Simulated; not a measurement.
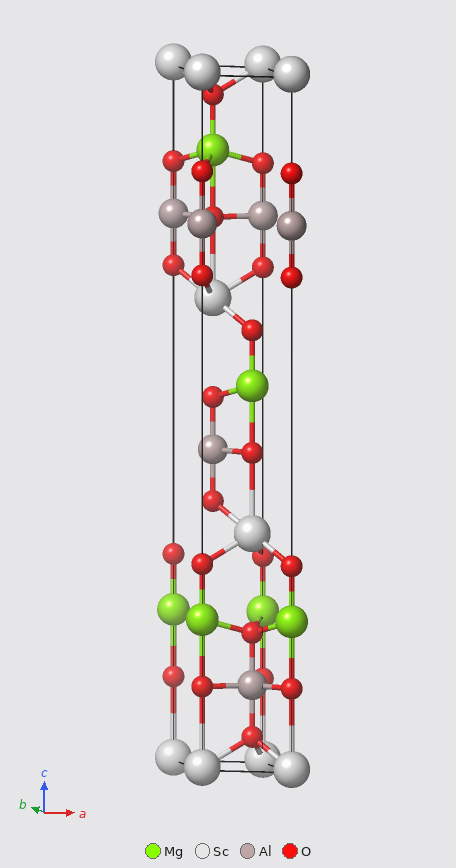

Structure drawing (ball-and-stick), viewed slightly off an axis. The frame is the conventional unit cell; atoms at its boundary are shown with their periodic copies.

MgScAlO4, space group R3m (No. 160), a = 3.267 Å, b = 3.267 Å, c = 25.071 Å, α = 90.00°, β = 90.00°, γ = 120.00°. The cell started as a structure listed in the Materials Project. Earlier steps of the study may have refined or changed the cell and positions. It was the input of a calculation with the program.

This one geometry was computed with an electronic-structure code (DFT, plane waves, PAW) at three levels of theory: r2SCAN, PBE and LDA.

Which level gives the highest pressure at this volume, and what does that say about its equilibrium volume?

Highest: PBE (0.0 GPa), which points to the largest equilibrium volume. Lowest, with the smallest volume: LDA (-9.8 GPa). Levels within 0.5 GPa of each other can't be told apart.

How does the band gap change with the level of theory?

LDA: a gap of 4.11 eV, indirect; PBE: a gap of 4.23 eV, indirect; r2SCAN: a gap of 4.91 eV, indirect.

Collect the results in a table.

| level | cutoff (eV) | k-mesh of the run's cell | gap (eV) | pressure (GPa) |
| --- | --- | --- | --- | --- |
| r2SCAN | 500 | 12×12×12 | 4.91 | -4.6 |
| PBE | 420 | 12×12×12 | 4.23 | 0.0 |
| LDA | 420 | 12×12×12 | 4.11 | -9.8 |

Gaps are taken on the k-mesh, the band path or extra points of each run.

Wall time of the runs with 7 atoms in the input: PBE single point, 2.4 min; LDA single point, 2.6 min; r2SCAN single point, 4.3 min. They ran on 2 threads of Arm Neoverse V1. Launch command: `dft run input.yaml --threads 2 --pin off --max-ram 5120MiB --backend cpu --events-out ev --progress --plain --runs-dir out`. This isn't a like-for-like benchmark. The hosts were shared with other jobs. The program was a development build.
